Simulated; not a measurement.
## CaGa2 in space group P6/mmm: the states at the Fermi level

Input

```yaml
crystal:
  lattice:
    - [4.23885811, 0.0, 0.0]
    - [-2.11942906, 3.67095881, 0.0]
    - [0.0, 0.0, 4.41640909]
  atoms:
    - { symbol: Ca, position: [0.0, 0.0, 0.0] }
    - { symbol: Ga, position: [0.33333333, 0.66666667, 0.5] }
    - { symbol: Ga, position: [0.66666667, 0.33333333, 0.5] }
basis:
  ecutwfc: 420
kpoints:
  mp_grid: { grid: [12, 12, 10] }
hamiltonian:
  xc: pbe
  pseudopotentials: { kind: paw }
scf:
  occupations: { method: gaussian, width: 0.05 }
output:
  forces: true
  eigenvalues: true
  eigenstates:
    nscf_kmesh: { grid: [30, 30, 24] }
    top_band: c6
    de_dk: true
    localisation: true
  stress: true
checkpoint:
  write: ck
  compress: false
  write_wavefunctions: false
  write_every: 100000
```

Launched as:

```sh
dft run input.yaml --threads 1 --pin off --max-ram 3072MiB --backend cpu --events-out ev --progress --plain --runs-dir out
```

Computed with DFT PBE, scalar-relativistic, plane waves, PAW; levels and slopes on a dense k mesh at the converged density. No spin polarisation. The levels come from a k mesh of 30×30×24 points. Unrelaxed database geometry. The cell comes from a database of computed structures, not from a measurement.

### 1. The sheets

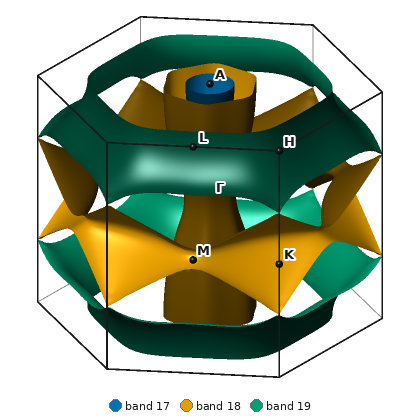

Computed Fermi surface of this crystal. Each colour is one band. The brighter face of a sheet looks towards empty states.

> Describe the Fermi surface sheet by sheet.

Three bands cross the Fermi level; this is a three-dimensional metal.

Band 17: one open hole tube parallel to Γ–A.
Band 18: one open hole tube parallel to Γ–A and an open sheet between a filled part that runs through the repeated zones in all directions and an empty one that does so in two.
Band 19: an open sheet between a empty part that runs through the repeated zones in all directions and a filled one that does so in two.
The shape of the surface of band 18 changes its kind within 0.05 eV of this level, so small parts may appear, vanish, join or separate.

### 2. Speeds

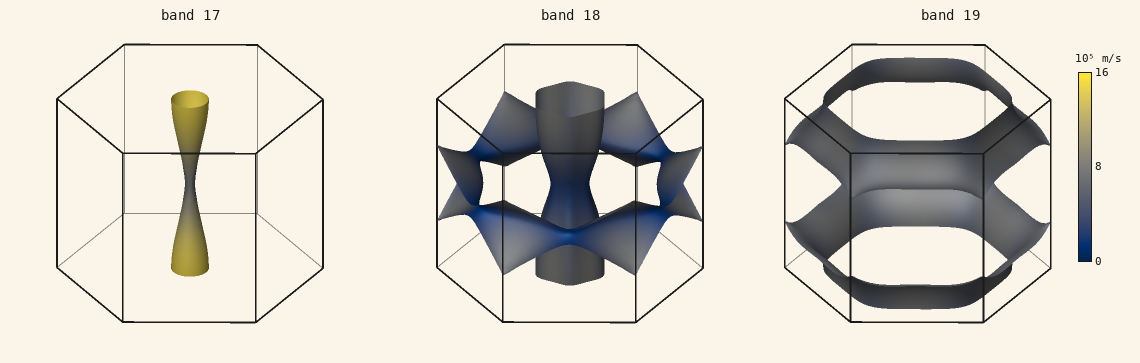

Fermi surface of this crystal, coloured by the Fermi speed.

> Give the range and mean of the Fermi speed for each band.

Band 17: 9.0 to 15 × 10⁵ m/s over most of the sheet, 12 × 10⁵ m/s on average over states. Band 18: 1.7 to 7.9 × 10⁵ m/s over most of the sheet, 4.2 × 10⁵ m/s on average over states. Band 19: 5.7 to 7.5 × 10⁵ m/s over most of the sheet, 6.7 × 10⁵ m/s on average over states.

> Which of these bands adds most to the density of states at the Fermi level?

Band 18, with 1.0 of 1.6 states/eV per cell.

### 3. Cuts and bands

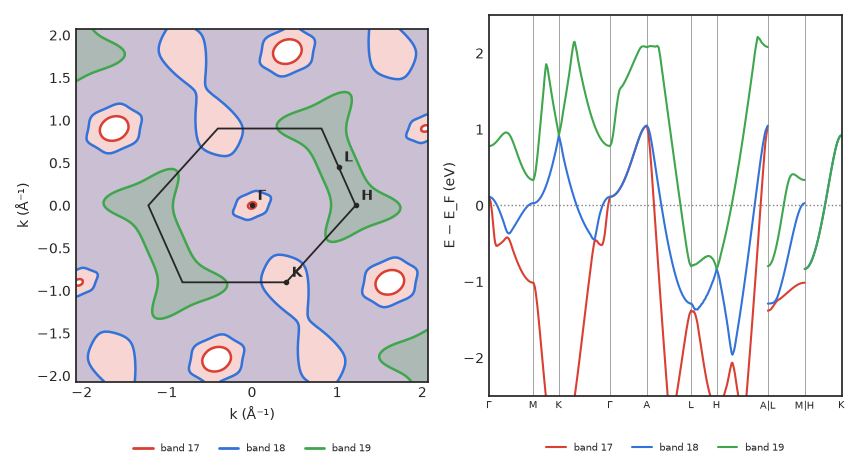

This crystal: cut through the Fermi surface in the plane through Γ, H and L, filled states shaded, and the bands that cross the Fermi level.

> Give each band's level at the labelled points, in eV from the Fermi level.

```tsv
band	Γ	A	K	H	M	L
band 17	+0.11	+1.05	below	below	−1.01	−1.38
band 18	+0.11	+1.05	+0.92	−0.83	+0.03	−1.29
band 19	+0.78	+2.08	+0.92	−0.83	+0.33	−0.80
```

Negative values are filled states; "above" and "below" lie outside the plotted window.

### 4. Weight on the atoms

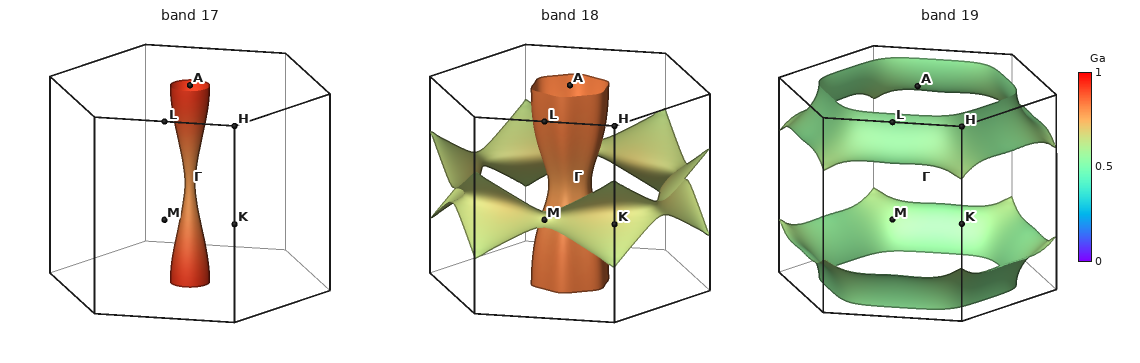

Fermi surface of this crystal, coloured by the weight of the states on Ga (Voronoi cells).

> How much Ga character do the sheets have, and what else?

Band 17: Ga (85 %) and Ca (15 %). Band 18: Ga (71 %) and Ca (29 %). Band 19: Ga (57 %) and Ca (43 %).

Necks and pockets thinner than about two mesh steps aren't resolved, so separate pockets may in truth be joined.

Time for the whole run: 96 s on 1 thread of Arm Neoverse V1, with other jobs on the host, peak memory 1.1 GiB.
